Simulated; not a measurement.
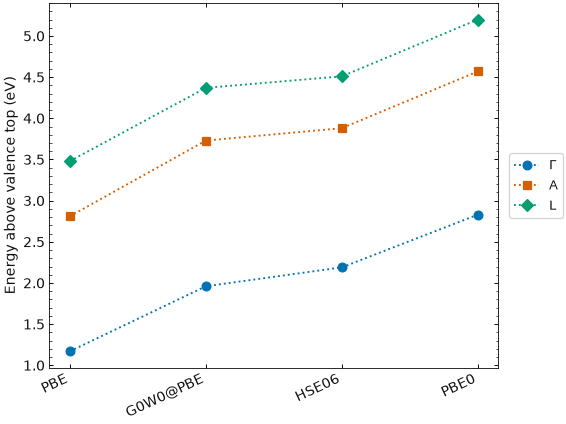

Lowest conduction level at each named k point, counted from the valence-band top at Γ, by several methods on one cell of wurtzite CdS, space group P6_3mc, 4 atoms in the cell, relaxed with r2SCAN; a = 4.165 Å, c = 6.766 Å (hexagonal axes). All runs are without spin-orbit coupling and carry no moments.

```csv
method,program,Γ (eV),A (eV),L (eV)
PBE,unnamed code,1.17,2.81,3.48
G0W0@PBE,unnamed code,1.96,3.73,4.37
HSE06,unnamed code,2.19,3.88,4.51
PBE0,unnamed code,2.83,4.57,5.20
```

**Estimate the G0W0@PBE0 values. It was run as: PBE0, built-in PAW set, 6×6×4 k mesh, 420 eV cutoff, fixed occupations, G0W0 with empty bands 753, screening cutoff 220 eV and frequency treatment contour deformation.**

It starts from PBE0, whose row gives 2.83 eV at Γ. G0W0@PBE0 gives 2.79 eV at Γ, 4.57 eV at A and 5.22 eV at L, which is −0.04 eV from PBE0 at Γ.

**How do the methods rank at Γ?**

From low to high: PBE 1.17, G0W0@PBE 1.96, HSE06 2.19, G0W0@PBE0 2.79, PBE0 2.83 eV. Too close to rank are G0W0@PBE0 against PBE0.

**Do the methods agree on which of these conduction levels is lowest?**

Yes: all put it at Γ.

Settings. PBE: built-in PAW set, 12×12×4 k mesh, 420 eV cutoff, Fermi-Dirac smearing of 0.02 eV. G0W0@PBE: PBE, built-in PAW set, 6×6×4 k mesh, 420 eV cutoff, fixed occupations, G0W0 with empty bands 303, screening cutoff 120 eV and frequency treatment contour deformation. HSE06: built-in PAW set, 6×6×4 k mesh, 420 eV cutoff, fixed occupations. PBE0: built-in PAW set, 6×6×4 k mesh, 420 eV cutoff, fixed occupations.

These are five of the 11 methods that were run on this cell. HSE06, G0W0@PBE0 and PBE0: the PAW data sets were made with another functional. G0W0@PBE and G0W0@PBE0: the filled d shell of Cd makes GW gaps converge slowly, so they lie under their value at the basis limit. LDA, GGA and most meta-GGA functionals understate gaps. The GW runs differ in bands or cutoffs. The GW values are at finite bands, cutoffs and mesh, short of the basis limit.

Timing: 5 timed runs behind this (inputs of 4 atoms) needed 8.6 s to 4.3 min of wall time each (median 69 s), on 2 to 5 threads of AMD EPYC 7R13 (Zen 3), plus one NVIDIA H100 GPU for 4 of the runs. For example: PBE band structure, 8.6 s on 2 threads; HSE06 single point, 69 s on one NVIDIA H100 GPU, with 2 threads; PBE0 single point, 1.9 min on one NVIDIA H100 GPU, with 2 threads. The times give a sense of scale, and aren't a controlled comparison. The hosts were shared, so the times are rough. The program was a development build.
